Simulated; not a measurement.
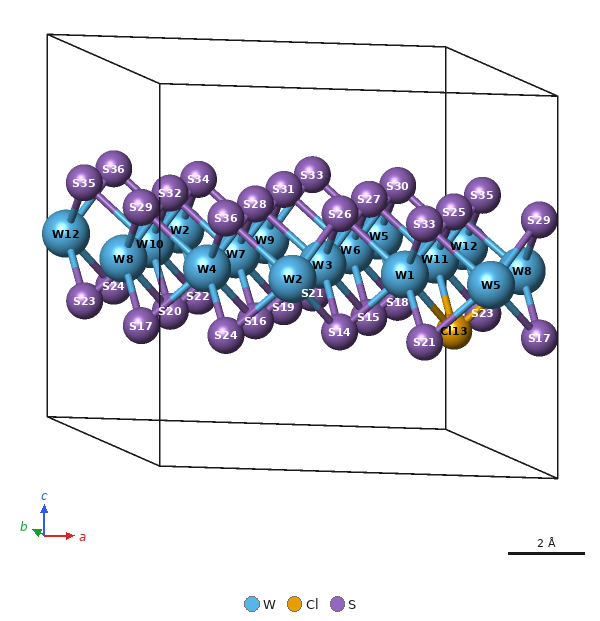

The structure of the first run (ball-and-stick view of the cell of the calculation, with the vacuum cut short, seen slightly off an axis; atoms are numbered from 1 in the order of the input). An atom can appear more than once, as a periodic image.

# What a change does: geometry relaxation on W12S23Cl

System: W12S23Cl (defect cell, 36 atoms in the cell, total charge −1).
Method of the first run: DFT PBE+D3(BJ), scalar-relativistic, plane waves, PAW, no spin polarisation.

The structure derives from a Materials Project entry. Text and figures count atoms from 1; the logs count them from 0 in places.

## Input, the first run
```yaml
crystal:
  lattice:
    - [0.0, -10.9455796992, 0.0]
    - [9.4791500786, 5.4727898496, 0.0]
    - [0.0, 0.0, 16.939467204]
  atoms:
    - { symbol: W, position: [0.6619013878, 0.1632164958, 0.0006787908] }
    - { symbol: W, position: [0.3339405788, 1.0006035402, 0.0003053468] }
    - { symbol: W, position: [0.502774557, 0.3335377423, 0.0003532707] }
    - { symbol: W, position: [0.1663375634, 0.1671252374, 0.0003085728] }
    - { symbol: W, position: [0.83336193, 0.0030101506, 0.0003586123] }
    - { symbol: W, position: [0.6668641919, 0.6664556564, 0.0002994661] }
    - { symbol: W, position: [0.3327740889, 0.4999806727, 0.0003027249] }
    - { symbol: W, position: [0.0033147368, 0.3337985843, -3.39169e-05] }
    - { symbol: W, position: [0.500359495, 0.8340725834, 0.000302067] }
    - { symbol: W, position: [0.1638843501, 0.6641391405, 0.000366534] }
    - { symbol: W, position: [0.8344392182, 0.5047705112, 0.0017314785] }
    - { symbol: W, position: [-0.0002902532, 0.8329272066, 0.0003039323] }
    - { symbol: Cl, position: [0.8337850683, 0.334567134, 0.9007333513] }
    - { symbol: S, position: [0.49879837, 0.1657534194, 0.9065414527] }
    - { symbol: S, position: [0.6666303003, 0.5012986468, 0.9065377072] }
    - { symbol: S, position: [0.334900353, 0.333544277, 0.9077951117] }
    - { symbol: S, position: [0.0011448981, 0.1668230544, 0.9065485866] }
    - { symbol: S, position: [0.8332839206, 0.8350667142, 0.9078099833] }
    - { symbol: S, position: [0.5000121978, 0.6668486219, 0.907333749] }
    - { symbol: S, position: [0.1678673296, 0.5003058121, 0.9065494226] }
    - { symbol: S, position: [0.6655333612, -0.0009653642, 0.9065813041] }
    - { symbol: S, position: [0.3317963017, 0.832004207, 0.9078107809] }
    - { symbol: S, position: [4.1266e-05, 0.6680600033, 0.9065566906] }
    - { symbol: S, position: [0.1666541287, 0.0002059632, 0.9073404262] }
    - { symbol: S, position: [0.8333682664, 0.3335292835, 0.090491853] }
    - { symbol: S, position: [0.5000326529, 0.16575817, 0.0940349584] }
    - { symbol: S, position: [0.6678439225, 0.5013132325, 0.0940439278] }
    - { symbol: S, position: [0.3345424499, 0.3335482411, 0.0931009887] }
    - { symbol: S, position: [0.001144853, 0.1680510483, 0.0940357606] }
    - { symbol: S, position: [0.8332822913, 0.8346994529, 0.0930890282] }
    - { symbol: S, position: [0.5000025015, 0.6668455157, 0.0934271051] }
    - { symbol: S, position: [0.1666776219, 0.4990821393, 0.0940391016] }
    - { symbol: S, position: [0.6655369488, 0.0002373334, 0.0940065121] }
    - { symbol: S, position: [0.3321942419, 0.8323878468, 0.093093672] }
    - { symbol: S, position: [-0.0011826923, 0.6668543783, 0.0940391218] }
    - { symbol: S, position: [0.1666476477, 0.0002013546, 0.0934319051] }
  host:
    lattice:
      - [3.1597166929, 0.0, 0.0]
      - [-1.5798583464, 2.7363949248, 0.0]
      - [0.0, 0.0, 16.939467204]
    atoms:
      - { symbol: W, position: [0.3333333333, 0.6666666667, 0.0] }
      - { symbol: S, position: [0.6666666667, 0.3333333333, 0.9069626206] }
      - { symbol: S, position: [0.6666666667, 0.3333333333, 0.0930373794] }
total_charge: -1
basis:
  ecutwfc: 420
  xc_grid: 2
kpoints:
  mp_grid: { grid: [2, 2, 2], shift: [0.0, 0.0, 0.0] }
hamiltonian:
  xc: pbe
  dispersion: d3bj
scf:
  occupations: { method: gaussian, width: 0.01 }
output:
  forces: true
  stress: false
  eigenvalues: true
  charged_corrections:
    defect_position: [0.83333333, 0.33333333, 0.90696262]
    epsilon: [[5.6102, 0.0, 0.0], [0.0, 5.6102, 0.0], [0.0, 0.0, 1.4325]]
  write_density: true
  write_potential: true
  elf: true
  volumetric_format: npy
relax:
  adjacent_minimum: "off"
  f_tol: 0.025
  max_steps: 45
```

Command:
```bash
dft run input.yaml --threads 4 --pin off --max-ram 10240MiB --backend cpu --events-out ev --progress --plain --runs-dir out
```

Hardware: 4 threads of Intel Xeon @ 2.50GHz (Skylake/Cascade Lake), 12 GiB of memory available, shared host.

## Output, shortened to warnings, some set-up lines, iterations and results (the first run)
```
WARN: The output density's exchange-correlation potential varies sharply where the density is thin. Do not read a vacuum level from v_tot or v_xc, or from such a field of the output density. On a cell that repeats whose density bears no net charge and no dipole along the vacuum's axis use v_es (v_loc + v_h of the components); under efield.dipole_correction with no amplitude use v_es + v_field, …
Basis set: ecut = 420 eV, 34413 PW (Γ), exchange–correlation on 150×150×240 points (8 copies of the dense FFT grid, shifted against one another)
Symmetry: 1 space group operations
k-points: 8
Initial density: superposition of atomic densities (neutral atoms scaled as one to the charged cell's electrons: chi_scale 0, normalization atom), corrected by the library's trained network
[...]
SCF iter   1: F=—  HF=-146481.931791 eV  |F-HF|=—  |Δ(HF+E_count)|=         —  Δρ=7.98e-3  dr2=5.16e0  ethr=1.77e-3  ⟨swp⟩=8.0  Hψ=6275  notcnv=0  defer=125
SCF iter   2: F=—  HF=-146481.560388 eV  |F-HF|=—  |Δ(HF+E_count)|=   3.71e-1  Δρ=8.31e-3  dr2=2.07e0  ethr=1.64e-3  ⟨swp⟩=3.0  Hψ=2565  notcnv=0  defer=228
SCF iter   3: F=—  HF=-146481.230957 eV  |F-HF|=—  |Δ(HF+E_count)|=   3.29e-1  Δρ=2.20e-3  dr2=1.67e-1  ethr=6.59e-4  ⟨swp⟩=3.4  Hψ=2059  notcnv=0  defer=228
SCF iter   4: F=—  HF=-146481.220851 eV  |F-HF|=—  |Δ(HF+E_count)|=   1.01e-2  Δρ=9.05e-4  dr2=5.95e-2  ethr=5.33e-5  ⟨swp⟩=4.2  Hψ=2295  notcnv=0  defer=228
SCF iter   5: F=—  HF=-146481.215655 eV  |F-HF|=—  |Δ(HF+E_count)|=   5.20e-3  Δρ=6.38e-4  dr2=2.70e-2  ethr=1.90e-5  ⟨swp⟩=3.5  Hψ=2640  notcnv=0  defer=226
[... 163 lines ...]
SCF iter   5: F=—  HF=-146481.686692 eV  |F-HF|=—  |Δ(HF+E_count)|=   9.67e-4  Δρ=7.84e-6  dr2=1.64e-6  ethr=3.88e-9  ⟨swp⟩=2.0  Hψ=2166  notcnv=0  defer=250
SCF iter   6: F=—  HF=-146481.686692 eV  |F-HF|=—  |Δ(HF+E_count)|=   2.09e-8  Δρ=3.38e-6  dr2=2.24e-7  ethr=5.24e-10  ⟨swp⟩=3.0  Hψ=1856  notcnv=0  defer=250
SCF iter   7: F=-146481.686692 eV  HF=-146481.686692 eV  |F-HF|=1.86e-8  |Δ(HF+E_count)|=   1.37e-8  Δρ=1.54e-6  dr2=5.29e-8  ethr=3.18e-11  ⟨swp⟩=17.6  Hψ=13436  notcnv=0
SCF 12 converged in 7 iterations: F = -146481.686692 eV  dr2 = 5.29e-8
relax step  12: F+E_penalty+E_count = -146481.68669163 eV  Δ(F+E_penalty+E_count) = -2.785e-4 eV  max|allowed force component| = 1.805e-2 eV/Å  Δτ_max = 0.0090 Å  (7 SCF …
WARN: The output density's exchange-correlation potential varies sharply where the density is thin. Do not read a vacuum level from v_tot or v_xc, or from such a field of the output density. On a cell that repeats whose density bears no net charge and no dipole along the vacuum's axis use v_es …
SCF converged after 7 iterations
Free energy (F): -146481.686692 eV
Harris-Foulkes:  -146481.686692 eV  (|F-HF|=1.86e-8)
Internal energy: -146481.686692 eV  (E = F + TS)
E sigma→0 (E₀):  -146481.686692 eV
Fermi energy:    2.509519 eV
--- Per-component energies (eV) ---
  E_band       = -5319.435090
  E_kinetic    = 8058.099298
  E_local      = -149856.144469  (includes V_loc(G=0)·N_el)
[...]
```

The second run used a changed input.

## The two runs side by side

| quantity | the first run | the second run |
| --- | --- | --- |
| outcome | converged | converged |
| free energy per atom (eV) | −4068.9357 | −4069.0456 |
| gap on the mesh (eV) | 0.58 | 1.75 |
| largest force (eV/Å) | 0.024 | 0.006 |
| SCF iterations | 149 | 27 |
| irreducible k-points | 8 | 8 |
| wall time (shared host) | 19 min | 5 min |

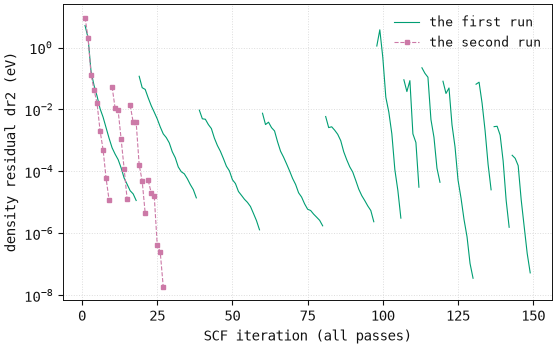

Convergence of the two runs: density residual dr2 against the SCF iteration. A break in a curve parts two SCF passes. The first run takes 149 iterations in all, and the second run takes 27.

Which change of the input explains these differences?

The change (lines with − go, lines with + come):
```diff
-total_charge: -1
+total_charge: 1
```

The total energies belong to different systems, so their difference says nothing on which is more stable or more accurate. The gap on the mesh goes from 0.58 to 1.75 eV. A charged cell is computed with a uniform neutralising background, so its energy and pressure depend on the cell and aren't those of a real crystal. The SCF takes 27 iterations over all geometry steps against 149. On the same kind of shared host the second run took about 0.27 times as long.

## Output, shortened to warnings, some set-up lines, iterations and results (the second run)
```
Basis set: ecut = 420 eV, 34413 PW (Γ), exchange–correlation on 150×150×240 points (8 copies of the dense FFT grid, shifted against one another)
Symmetry: 1 space group operations
k-points: 8
Initial density: superposition of atomic densities (neutral atoms scaled as one to the charged cell's electrons: chi_scale 0, normalization atom), corrected by the library's trained network
[...]
SCF iter   1: F=—  HF=-146487.007354 eV  |F-HF|=—  |Δ(HF+E_count)|=         —  Δρ=1.10e-2  dr2=9.29e0  ethr=1.77e-3  ⟨swp⟩=8.9  Hψ=8217  notcnv=0  defer=26
SCF iter   2: F=—  HF=-146485.953140 eV  |F-HF|=—  |Δ(HF+E_count)|=    1.05e0  Δρ=7.44e-3  dr2=2.11e0  ethr=1.77e-3  ⟨swp⟩=3.0  Hψ=2502  notcnv=0  defer=242
SCF iter   3: F=—  HF=-146485.609459 eV  |F-HF|=—  |Δ(HF+E_count)|=   3.44e-1  Δρ=1.68e-3  dr2=1.34e-1  ethr=6.76e-4  ⟨swp⟩=3.0  Hψ=2013  notcnv=0  defer=242
SCF iter   4: F=—  HF=-146485.589442 eV  |F-HF|=—  |Δ(HF+E_count)|=   2.00e-2  Δρ=7.87e-4  dr2=4.28e-2  ethr=4.31e-5  ⟨swp⟩=4.5  Hψ=2797  notcnv=0  defer=242
SCF iter   5: F=—  HF=-146485.585476 eV  |F-HF|=—  |Δ(HF+E_count)|=   3.97e-3  Δρ=4.82e-4  dr2=1.56e-2  ethr=1.37e-5  ⟨swp⟩=4.6  Hψ=2077  notcnv=0  defer=242
[... 25 lines ...]
SCF iter   4: F=—  HF=-146485.641485 eV  |F-HF|=—  |Δ(HF+E_count)|=   1.52e-6  Δρ=4.00e-6  dr2=4.19e-7  ethr=5.28e-9  ⟨swp⟩=2.2  Hψ=1862  notcnv=0  defer=222
SCF iter   5: F=—  HF=-146485.641485 eV  |F-HF|=—  |Δ(HF+E_count)|=   3.32e-9  Δρ=2.31e-6  dr2=2.50e-7  ethr=3.21e-11  ⟨swp⟩=17.5  Hψ=14695  notcnv=0
SCF iter   6: F=-146485.641485 eV  HF=-146485.641485 eV  |F-HF|=8.18e-9  |Δ(HF+E_count)|=   1.53e-8  Δρ=8.36e-7  dr2=1.87e-8  ethr=3.21e-11  ⟨swp⟩=9.0  Hψ=11824  notcnv=0
SCF 4 converged in 6 iterations: F = -146485.641485 eV  dr2 = 1.87e-8
relax step   4: F+E_penalty+E_count = -146485.64148462 eV  Δ(F+E_penalty+E_count) = -1.562e-4 eV  max|allowed force component| = 5.986e-3 eV/Å  Δτ_max = 0.0036 Å  (6 SCF …
SCF converged after 6 iterations
Free energy (F): -146485.641485 eV
Harris-Foulkes:  -146485.641485 eV  (|F-HF|=8.18e-9)
Internal energy: -146485.641485 eV  (E = F + TS)
E sigma→0 (E₀):  -146485.641485 eV
Fermi energy:    0.452784 eV
--- Per-component energies (eV) ---
  E_band       = -5834.854755
  E_kinetic    = 8035.687212
  E_local      = -150342.422105  (includes V_loc(G=0)·N_el)
  E_nonlocal   = 687.432059
  E_hartree    = 71198.935711
  E_xc         = -5545.535368
  E_vxc        = -5001.202257  (∫ρ·V_xc dr)
  E_paw        = -117215.668516  (= ΣΔE_a)
  E_vpaw       = -1612.201837  (= ΣTr[D̂ρ^β])
  E_aug_tail   = -0.000647  (compensation charges beyond the density's cutoff)
  E_ewald      = 46707.043230
  E_disp       = -11.113062  (pairwise vdW)
  E_smearing   = -0.000000  (= −TS)
  E_closure    = 0.000000  (closes the sum)
  E_deformation_potential = 6.473294  (in the stress; not in F)
  Σ components = -146485.641485   (vs F -146485.641485, Δ=0.00e0)
--- Forces (eV/Å), atoms counted from 1 ---
  atom   1  W     -0.00057788     0.00033458    -0.00043632
  atom   2  W     -0.00047115     0.00062477    -0.00016489
  atom   3  W      0.00004134     0.00003529    -0.00054207
  atom   4  W     -0.00041799    -0.00066914    -0.00016408
  atom   5  W      0.00005021     0.00011740    -0.00056957
  atom   6  W      0.00044823     0.00079496    -0.00015993
  atom   7  W      0.00055630    -0.00074533    -0.00016286
  atom   8  W     -0.00010104    -0.00062877    -0.00024786
  atom   9  W     -0.00087520    -0.00017612    -0.00016357
  atom  10  W     -0.00007934    -0.00013126    -0.00054210
  atom  11  W      0.00071873     0.00030278    -0.00045404
  atom  12  W      0.00078064     0.00019802    -0.00016681
  atom  13  Cl     0.00006150     0.00025461    -0.00417621
  atom  14  S      0.00071157    -0.00078598    -0.00025272
  atom  15  S     -0.00069244    -0.00086430    -0.00000419
  atom  16  S     -0.00001556     0.00013455    -0.00082031
  atom  17  S      0.00010588     0.00078710    -0.00017128
  atom  18  S     -0.00006996    -0.00002517    -0.00064715
  atom  19  S     -0.00005872     0.00007278     0.00011111
  atom  20  S     -0.00018835     0.00068788    -0.00020508
  atom  21  S      0.00085736    -0.00023489     0.00006343
  atom  22  S      0.00005714    -0.00005111    -0.00079452
  atom  23  S     -0.00098461    -0.00015333    -0.00000520
  atom  24  S      0.00010734     0.00007097    -0.00020024
  atom  25  S     -0.00007332     0.00008057     0.00598507
  atom  26  S      0.00010663    -0.00015995     0.00086276
  atom  27  S     -0.00005626    -0.00001117     0.00086248
  atom  28  S     -0.00000579     0.00017818     0.00061169
[...]
```

For both runs: The cell is charged and computed with a neutralising background, so its energy and pressure depend on the cell and aren't those of a real crystal. Spin–orbit coupling is left out, which matters for W. For the first run: Warnings: the exchange-correlation potential is rough where the density is thin.
